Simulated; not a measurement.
# Ta2N (P-3m1): a series of runs

The runs below take Ta2N through single point, relaxation of the atoms, with PBE+D3(BJ)+U, r2SCAN.

Program: an electronic-structure code. These are calculated values, not measurements. Logs are shortened: lines on timing, memory, paths and dates and some standing lists are left out, and cuts for length are marked.

### 1 The undisturbed crystal

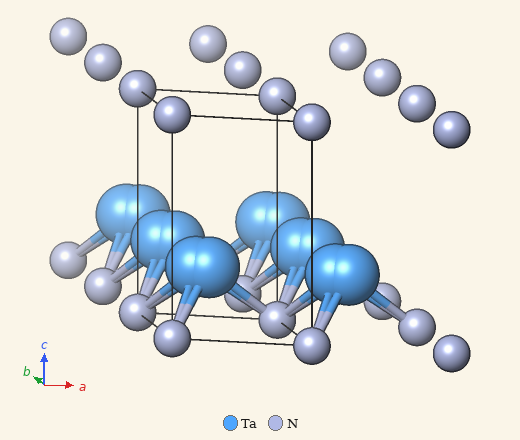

The structure, seen slightly off an axis (tantalum blue, nitrogen light blue).

The cell comes from a database or a generator and needn't be the stable form of this composition.

### 2 Single point, PBE+D3(BJ)+U (atoms moved at random, drawn with an rms of 0.05 Å)

The input, run.py:

```python
import json

import numpy as np

import dft as az

calculation = (
    az.Crystal.from_extxyz("Ta2N.xyz")
    .calculation()
    .kpoints(8, 8, 4)
    .functional("pbe", dispersion="d3bj")
    .pseudopotentials(kind="nc", accuracy="standard")
    .hubbard("Ta", "d", u_eff=2.0)
    .occupations(method="tetrahedron")
    .forces()
    .stress()
)
outcome = calculation.run(threads=2, events_out="events.jsonl")

report = outcome.report
for line in open("events.jsonl"):
    event = json.loads(line)
    if event["event"] == "scf_iter":
        d = event["data"]
        print(f"SCF {d['iter']:3d}  HF = {d['harris_foulkes_ev']:.6f} eV  dr2 = {d['dr2_ev']:.2e} eV")
    elif event["event"] in ("relax_step", "md_step"):
        d = event["data"]
        print(f"{event['event']} {d['step']:3d}  E = {d['lagrangian_ev']:.6f} eV")
np.set_printoptions(precision=5, suppress=True, linewidth=110)
print("converged:", report["converged"], "after", report["n_iterations"], "iterations")
print(f"free energy {report['free_energy_ev']:.6f} eV, Fermi level {report['fermi_energy_ev']:.4f} eV")
for key in ("band_edges_ev", "magnetization_mub", "site_moments_mub", "site_moments_nc_mub", "forces_ev_ang",
                "stress_gpa"):
    if report.get(key) is not None:
        print(key, np.array(report[key]), sep="\n")
```

The input, Ta2N.xyz:

```xyz
3
Lattice="3.1128615060 0.0000000000 0.0000000000 -1.5564307530 2.6958171426 0.0000000000 0.0000000000 0.0000000000 4.8698410000" Properties=species:S:1:pos:R:3 pbc="T T T"
Ta    -0.0246336295      1.7764167936      1.2988158137
Ta     1.5415419364      0.8970655040      3.6247151833
N     -0.0072249516      0.0142554811      0.0169762657
```

Potentials or basis: PseudoDojo standard.

Started as:

```sh
$ python run.py
```

Output:

```text
DeckWarning: output.forces, output.stress, relax.cell or npt_langevin: where a Kohn–Sham band that disperses or a degenerate level is filled in part under the method tetrahedron, the forces or the stress that this run publishes need not agree with its energy (scf.occupations.method in the input reference, under Limitations); prefer a smearing scheme for the forces or the stress
DeckWarning: basis.ecutwfc = 1142.878222 eV, auto-derived from the records' recommended cutoffs: set by N (normal level)
PlacementWarning: RAYON_NUM_THREADS=2 ignored (pool sized by the plan → 2); use plan(threads=…)
SCF   1  HF = -3825.323373 eV  dr2 = 3.45e+00 eV
SCF   2  HF = -3824.965405 eV  dr2 = 1.55e+00 eV
SCF   3  HF = -3824.592299 eV  dr2 = 3.76e-02 eV
SCF   4  HF = -3824.588243 eV  dr2 = 4.63e-03 eV
SCF   5  HF = -3824.587399 eV  dr2 = 1.29e-04 eV
SCF   6  HF = -3824.587419 eV  dr2 = 8.68e-06 eV
SCF   7  HF = -3824.587446 eV  dr2 = 3.13e-07 eV
SCF   8  HF = -3824.587446 eV  dr2 = 2.36e-08 eV
converged: True after 8 iterations
free energy -3824.587446 eV, Fermi level 19.6580 eV
magnetization_mub
0.0
forces_ev_ang
[[ 0.0656   0.1677  -0.79885]
 [ 0.03291  0.06069  0.67849]
 [-0.09851 -0.22839  0.12043]]
stress_gpa
[[-8.50098 -0.04039  0.10636]
 [-0.04039 -8.38991  0.29293]
 [ 0.10636  0.29293 -5.06378]]
```

occupation_matrices:

```text
# The occupation matrices of the corrected shells as a run of the program 0.0.0 ended. An entry of
# hamiltonian.hubbard.sites starts from them by `starting_ns: <path of this file>`, where that key's refused
# combinations let it.
# Free energy -3824.587446 eV.
format: dft-occupation-matrices/1
state: converged
spin: unpolarized
projectors: ortho-atomic
projection_frame: null
lattice: # Å
  - [3.112861506, 0.0, 0.0]
  - [-1.556430753, 2.6958171426, 0.0]
  - [0.0, 0.0, 4.869841]
atoms: # fractions of the lattice vectors
  - {symbol: Ta, position: [0.3215630000148997, 0.6589530000119823, 0.2667059999905541]}
  - {symbol: Ta, position: [0.6615979999935153, 0.3327619999978258, 0.7443190000043123]}
  - {symbol: N, position: [0.0003229999949415646, 0.00528800001852173, 0.0034859999946610164]}
sites: # a site counts the atoms from 0
  - {site: 0, l: d, shell: 5, starting_ns: [{spin: up, occupation_matrix: site0_d}]} # 3.893 electrons, filled orbitals 0
  - {site: 1, l: d, shell: 5, starting_ns: [{spin: up, occupation_matrix: site1_d}]} # 3.890 electrons, filled orbitals 0
occupation_matrices: # on the real harmonics m = 0, +1, -1, ... of the Cartesian axes; of spinors up first
  site0_d:
    matrix:
      - [0.4282729711499871, 0.001229149812073235, 0.002383844432334314, -0.0009205562415952429, -0.0005300836790162162]
      - [0.001229149812073235, 0.36990903540925324, 0.0002778622556256497, -0.0001186682508074375, 0.0030246693615595464]
      - [0.002383844432334314, 0.0002778622556256497, 0.36908902602018956, 0.0037793327146656377, -0.00013700359932116566]
      - [-0.0009205562415952429, -0.0001186682508074375, 0.0037793327146656377, 0.3929872156675686, -0.0018066787641331321]
      - [-0.0005300836790162162, 0.0030246693615595464, -0.00013700359932116566, -0.0018066787641331321, 0.38620158053607145]
  site1_d:
    matrix:
      - [0.4259430903816693, -0.000785201379326661, -0.0018781154525941421, 0.003324834279489719, 0.0018474366559256838]
      - [-0.000785201379326661, 0.3735937230972721, 0.0010115669957229184, -0.00016014039920492456, 0.0051646177102692295]
      - [-0.0018781154525941421, 0.0010115669957229184, 0.36976847221223336, 0.005731129906818356, -5.885185532944213e-5]
      - [0.003324834279489719, -0.00016014039920492456, 0.005731129906818356, 0.38511430216104997, 0.0010893654038457]
      - [0.0018474366559256838, 0.0051646177102692295, -5.885185532944213e-5, 0.0010893654038457, 0.39077124523895046]
```

engine_input.yaml:

```text
crystal:
  lattice:
    - [3.112861506, 0.0, 0.0]
    - [-1.556430753, 2.6958171426, 0.0]
    - [0.0, 0.0, 4.869841]
  atoms:
    - { symbol: Ta, position: [0.3215630000148997, 0.6589530000119823, 0.2667059999905541] }
    - { symbol: Ta, position: [0.6615979999935153, 0.3327619999978258, 0.7443190000043123] }
    - { symbol: "N", position: [0.0003229999949415646, 0.00528800001852173, 0.0034859999946610164] }
kpoints:
  mp_grid:
    grid: [8, 8, 4]
hamiltonian:
  xc: pbe
  dispersion: d3bj
  pseudopotentials:
    kind: nc
    accuracy: standard
  hubbard:
    - { species: Ta, l: d, u_eff: 2.0 }
scf:
  occupations:
    method: tetrahedron
output:
  forces: true
  stress: true
```

Wall time 35 s (2 threads of AMD EPYC, shared host); peak memory 0.92 GiB.

Results:

| Quantity | Value |
| --- | --- |
| Free energy | -3824.5874 eV |
| Pressure | -7.3 GPa |
| Largest force | 0.819 eV/Å |
| Band gap on the k mesh | none (metal or under the smearing width) |

Forces in eV/Å, atoms in the order of the input:
```
Ta   0.066  0.168 -0.799
Ta   0.033  0.061  0.678
N   -0.099 -0.228  0.120
```

Eigenvalues of the final occupation matrices:
| site | spin | trace | eigenvalues |
| --- | --- | --- | --- |
| site 1 | 1 | 1.95 | 0.37 0.37 0.39 0.39 0.43 |
| site 2 | 1 | 1.95 | 0.37 0.37 0.39 0.39 0.43 |

Caveat: with tetrahedron occupations forces and stress needn't match the slope of the energy.

### 3 Single point, PBE+D3(BJ)+U (atoms moved at random, drawn with an rms of 0.05 Å)

The input, input.yaml:

```yaml
crystal:
  lattice:
    - [3.112861506, 0.0, 0.0]
    - [-1.556430753, 2.6958171426, 0.0]
    - [0.0, 0.0, 4.869841]
  atoms:
    - { symbol: Ta, position: [0.321563, 0.658953, 0.266706] }
    - { symbol: Ta, position: [0.661598, 0.332762, 0.744319] }
    - { symbol: "N", position: [0.000323, 0.005288, 0.003486] }
hamiltonian:
  xc: pbe
  pseudopotentials: { kind: nc, accuracy: standard }
  dispersion: d3bj
  hubbard: { sites: [{ species: Ta, l: d, u_eff: 2.0 }] }
kpoints:
  mp_grid: { grid: [8, 8, 4] }
scf:
  occupations: { method: tetrahedron }
output:
  forces: true
  stress: true
```

Potentials or basis: PseudoDojo standard (PBE files).

Started as:

```sh
$ dft run input.yaml --threads 2 --pin off --max-ram 5120MiB --backend cpu --events-out ev --progress --plain --runs-dir out
```

Output:

```text
Warning: output.forces, output.stress, relax.cell or npt_langevin: where a Kohn–Sham band that disperses or a degenerate level is filled in part under the method tetrahedron, the forces or the stress that this run publishes need not agree with its energy (scf.occupations.method in the input reference, under Limitations); prefer a smearing scheme for the forces or the stress
Warning: RAYON_NUM_THREADS=2 ignored (pool sized by the plan → 2); use --threads N
Engine: dft, x86_64-unknown-linux-gnu
Pseudopotentials: kind: nc
Pseudopotential: Ta, nc, valence charge 13, recommended cutoff 789.130201 eV (normal), Ta.nc.paw (PseudoDojo's, or run here from an input of PseudoDojo's; its table is named by hamiltonian.pseudopotentials.accuracy)
Pseudopotential: N, nc, valence charge 5, recommended cutoff 1142.878222 eV (normal), N.nc.paw (PseudoDojo's, or run here from an input of PseudoDojo's; its table is named by hamiltonian.pseudopotentials.accuracy)
Functional definition: PBE
  parameter kappa = 0.804
  parameter beta = 0.06672455060314922
  exchange = pbe_x(kappa = kappa, mu = beta*pi^2/3)
  correlation = pbe_c(beta = beta)
Crystal: 3 atoms, lattice volume = 40.866 Å³
Basis set: ecut = 1142.878222 eV, 3573 PW (Γ), exchange–correlation on 72×72×108 points (8 copies of the dense FFT grid, shifted against one another)
Bands: 20, of which v1, the nominal top of the filled ones, is band 16 counted from 1 (15 counted from 0)
Symmetry: 1 space group operations
Space group: P1 (ITA 1), of the structure as read, at distance tolerance 3.4e-5 Å
k-points: 132 of 256 (time reversal used)
Non-local potential: Ta, projectors of the file, l = 0: 2, l = 1: 2, l = 2: 2, l = 3: 2
Non-local potential: N, projectors of the file, l = 0: 2, l = 1: 2
[... 18 lines left out ...]
E sigma→0 (E₀):  -3824.587446 eV
Entropy (-TS):   -0.000017 eV (-0.006 meV/atom)
Fermi energy:    19.658036 eV
--- Per-component energies (eV) ---
  E_band       = -183.313101
  E_kinetic    = 1122.566645
  E_local      = -1761.672158  (includes V_loc(G=0)·N_el)
  E_nonlocal   = 227.071070
  E_hartree    = 437.475391
  E_xc         = -889.331989
  E_vxc        = -647.938376  (∫ρ·V_xc dr)
  E_hubbard    = 4.745216  (on-site DFT+U / exact-exchange correction)
  E_vhub       = 1.707123  (the Hubbard potential's part of the band-sum identity)
  E_ewald      = -2963.898556
  E_disp       = -1.543050  (pairwise vdW)
  E_smearing   = -0.000017  (= −TS)
  E_closure    = -0.000000  (closes the sum)
  Σ components = -3824.587446   (vs F -3824.587446, Δ=0.00e0)
--- Forces (eV/Å), atoms counted from 1 ---
  atom   1  Ta     0.06560279     0.16769819    -0.79885180
  atom   2  Ta     0.03290813     0.06069290     0.67848664
  atom   3  N     -0.09851036    -0.22839006     0.12043127
  max |Σ_I F_I| component: 6.61e-5 eV/Å
--- Stress (GPa, compression-positive) ---
       -8.500976      -0.040392       0.106362
       -0.040392      -8.389910       0.292930
        0.106362       0.292930      -5.063778
  P = ⅓ Tr σ = -7.3182 GPa (-73.182 kbar)
--- Band table (eV; the first three rows and the last of 132) ---
  k-point 0: bands = ["-49.2864", "-49.2024", "-16.2755", "-15.5636", "-15.5560", "-15.4312", "-15.4230", "-15.3215", "2.2381", "11.2893", "13.8078", "13.8282", "14.3934", "18.9347", "19.3213", "19.3921", "19.6827", "20.0033", "20.1009", "20.5587"]
  k-point 1: bands = ["-49.2759", "-49.2140", "-16.1454", "-15.5468", "-15.5412", "-15.4696", "-15.4462", "-15.4400", "2.3571", "10.8709", "13.7019", "13.7305", "15.1873", "17.9862", "18.9098", "18.9362", "20.4633", "20.5443", "20.7110", "21.5619"]
  k-point 2: bands = ["-49.2576", "-49.2337", "-15.8521", "-15.7812", "-15.5204", "-15.5178", "-15.4693", "-15.4663", "2.4806", "10.5213", "13.6045", "13.6408", "16.4559", "16.9674", "18.5583", "18.5747", "21.3064", "21.4888", "22.0541", "22.1092"]
  k-point 131: bands = ["-49.2095", "-49.2028", "-16.2191", "-16.1919", "-15.6484", "-15.6046", "-15.5620", "-15.5485", "3.1201", "11.2154", "12.9495", "13.7030", "16.4255", "17.3687", "17.4541", "18.9937", "20.1880", "23.0558", "23.2631", "23.6105"]
Occupation matrices written to <dir>
```

It took 35 s on 2 threads of AMD EPYC, shared host; peak memory 0.88 GiB.

Results:

* Free energy: -3824.5874 eV
* Pressure: -7.3 GPa
* Largest force: 0.819 eV/Å
* Band gap on the k mesh: none (metal or under the smearing width)

Forces on the atoms (eV/Å):
```
Ta   0.066  0.168 -0.799
Ta   0.033  0.061  0.678
N   -0.099 -0.228  0.120
```

Eigenvalues of the final occupation matrices:
| site | spin | trace | eigenvalues |
| --- | --- | --- | --- |
| site 1 | 1 | 1.95 | 0.37 0.37 0.39 0.39 0.43 |
| site 2 | 1 | 1.95 | 0.37 0.37 0.39 0.39 0.43 |

Caveat: with tetrahedron occupations forces and stress needn't match the slope of the energy.

### 4 Relaxation of the atoms, r2SCAN, collinear spin, antiferromagnetic start (atoms moved at random, drawn with an rms of 0.02 Å)

run.py: that of step 2 with these lines changed.

```diff
@@ -2,2 +2,3 @@
 
+import ase.io
 import numpy as np
@@ -6,10 +7,15 @@
 
+atoms = ase.io.read("Ta2N.cif")
+atoms.info.pop("occupancy", None)
+atoms.set_initial_magnetic_moments([0.5, -0.5, 0.0])
+
 calculation = (
-    az.Crystal.from_extxyz("Ta2N.xyz")
+    az.Crystal.from_ase(atoms)
     .calculation()
     .kpoints(8, 8, 4)
-    .functional("pbe", dispersion="d3bj")
-    .pseudopotentials(kind="nc", accuracy="standard")
-    .hubbard("Ta", "d", u_eff=2.0)
-    .occupations(method="tetrahedron")
+    .functional("r2scan")
+    .pseudopotentials(kind="paw")
+    .spin("collinear")
+    .occupations(method="tetrahedron_uncorrected")
+    .relax(force_tolerance=0.01, max_steps=40)
     .forces()
```

The input, Ta2N.cif:

```cif
data_Ta2N
_cell_length_a 3.11286151
_cell_length_b 3.11286151
_cell_length_c 4.86984100
_cell_angle_alpha 90.00000000
_cell_angle_beta 90.00000000
_cell_angle_gamma 120.00000000
_space_group_name_H-M_alt 'P1'
_space_group_name_Hall 'P 1'
_space_group_IT_number 1
loop_
_space_group_symop_operation_xyz
'x,y,z'
loop_
_atom_site_label
_atom_site_type_symbol
_atom_site_symmetry_multiplicity
_atom_site_Wyckoff_symbol
_atom_site_fract_x
_atom_site_fract_y
_atom_site_fract_z
_atom_site_occupancy
Ta1 Ta 1 a 0.3315970000 0.6680860000 0.2500480000 1
Ta2 Ta 1 a 0.6704250000 0.3326560000 0.7455660000 1
N1 N 1 a 0.0003320000 -0.0035330000 -0.0013340000 1
```

Potentials or basis: built-in PAW.

Started as:

```sh
$ python run.py
```

Run time: 3.7 min. Hardware: 2 threads of AMD EPYC, shared host; peak memory 0.82 GiB.

The run converged. Its results:

- Free energy: -20276.0300 eV
- Energy gained by relaxing: 1.3 meV/atom
- Ionic steps: 5
- Pressure after relaxing: -4.6 GPa
- Band gap on the k mesh: none (metal or under the smearing width)
- Net moment: 0.00 μB per cell
- Absolute moment: 0.00 μB per cell

Stress tensor (GPa, compression positive):
```
-4.75  0.00  0.00
 0.00 -4.75  0.00
 0.00  0.00 -4.40
```

Step by step:
| step | energy change (eV) | largest force (eV/Å) |
| --- | --- | --- |
| 1 | 0.0000 | 0.2770 |
| 2 | -0.0028 | 0.1265 |
| 3 | -0.0036 | 0.0537 |
| 4 | -0.0039 | 0.0008 |
| 5 | -0.0039 | 0.0009 |

Final structure:
```cif
data_structure
_symmetry_space_group_name_H-M 'P 1'
_symmetry_Int_Tables_number 1
_cell_length_a 3.1129
_cell_length_b 3.1129
_cell_length_c 4.8698
_cell_angle_alpha 90.000
_cell_angle_beta 90.000
_cell_angle_gamma 120.000
_cell_volume 40.87
loop_
_atom_site_label
_atom_site_type_symbol
_atom_site_fract_x
_atom_site_fract_y
_atom_site_fract_z
_atom_site_occupancy
Ta1 Ta 0.33408 0.66575 0.25260 1
Ta2 Ta 0.66749 0.33239 0.74358 1
N1 N 0.00079 0.99907 0.99809 1
```

Levels at points of the mesh, in eV from the Fermi level:
Spin up:
```tsv
k point	band 13	band 14	band 15	band 16	band 17	band 18
(0.00, 0.00, 0.00)	-5.41	-0.65	-0.22	-0.22	0.17	0.32
(0.00, 0.00, -0.50)	-3.02	-2.99	-1.13	-1.13	1.78	2.05
(0.00, -0.50, 0.00)	-4.74	-2.94	-1.64	1.81	1.92	3.83
(0.00, -0.50, -0.50)	-3.43	-2.49	-2.32	-0.38	0.71	3.40
(-0.50, 0.00, 0.00)	-4.74	-2.94	-1.64	1.81	1.92	3.83
(-0.50, 0.00, -0.50)	-3.43	-2.49	-2.32	-0.38	0.71	3.40
(-0.50, -0.50, 0.00)	-4.74	-2.94	-1.64	1.80	1.92	3.83
(-0.50, -0.50, -0.50)	-3.43	-2.49	-2.32	-0.39	0.71	3.40
```
Spin down:
```
              k point  band 13  band 14  band 15  band 16  band 17  band 18
   (0.00, 0.00, 0.00)    -5.41    -0.65    -0.22    -0.22     0.17     0.32
  (0.00, 0.00, -0.50)    -3.02    -2.99    -1.13    -1.13     1.78     2.05
  (0.00, -0.50, 0.00)    -4.74    -2.94    -1.64     1.81     1.92     3.83
 (0.00, -0.50, -0.50)    -3.43    -2.49    -2.32    -0.38     0.71     3.40
  (-0.50, 0.00, 0.00)    -4.74    -2.94    -1.64     1.81     1.92     3.83
 (-0.50, 0.00, -0.50)    -3.43    -2.49    -2.32    -0.38     0.71     3.40
 (-0.50, -0.50, 0.00)    -4.74    -2.94    -1.64     1.80     1.92     3.83
(-0.50, -0.50, -0.50)    -3.43    -2.49    -2.32    -0.39     0.71     3.40
```

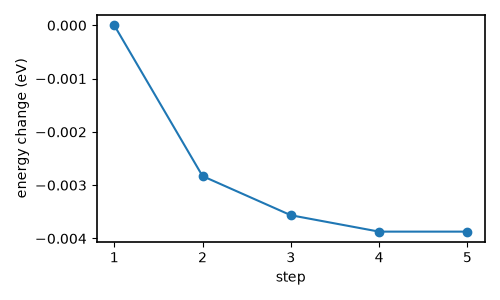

Energy along the run.

Caveat: the magnetic or orbital state may not be the lowest; the PAW data sets were made with another functional, which shifts forces and pressure a little; the starting moments weren't kept; the thresholds are loose for stress. The run has no spin-orbit coupling, so splittings on Ta are missing.

### 5 Summary

```csv
task,level,potentials or basis,spin,U,cell,cutoff (eV),smearing,driver,hubbard projectors,double counting,other keys,gap on the mesh (eV),pressure (GPa),largest force (eV/Å)
single point,PBE+D3(BJ)+U,PseudoDojo standard,off,Ta d U = 2 eV,"atoms moved at random, drawn with an rms of 0.05 Å",1143,tetrahedron,chain,ortho-atomic (the default),fll (the default),-,none,-7.3,0.82
single point,PBE+D3(BJ)+U,PseudoDojo standard (PBE files),off,Ta d U = 2 eV,"atoms moved at random, drawn with an rms of 0.05 Å",1143,tetrahedron,-,ortho-atomic (the default),fll (the default),-,none,-7.3,0.82
relaxation of the atoms,r2SCAN,built-in PAW,"collinear, antiferromagnetic start",-,"atoms relaxed from: atoms moved at random, drawn with an rms of 0.02 Å",500,tetrahedron-uncorrected,chain,-,-,scf.occupations.width = left out; …,none,-4.6,-
```

Alike in all rows: k mesh 8 × 8 × 4.

Caveats: with tetrahedron occupations forces and stress needn't match the slope of the energy (some runs); the magnetic or orbital state may not be the lowest (some runs); the PAW data sets were made with another functional, which shifts forces and pressure a little (some runs); the starting moments weren't kept (some runs); the thresholds are loose for stress (some runs).

Absolute energies hang on the potentials; compare differences alone.
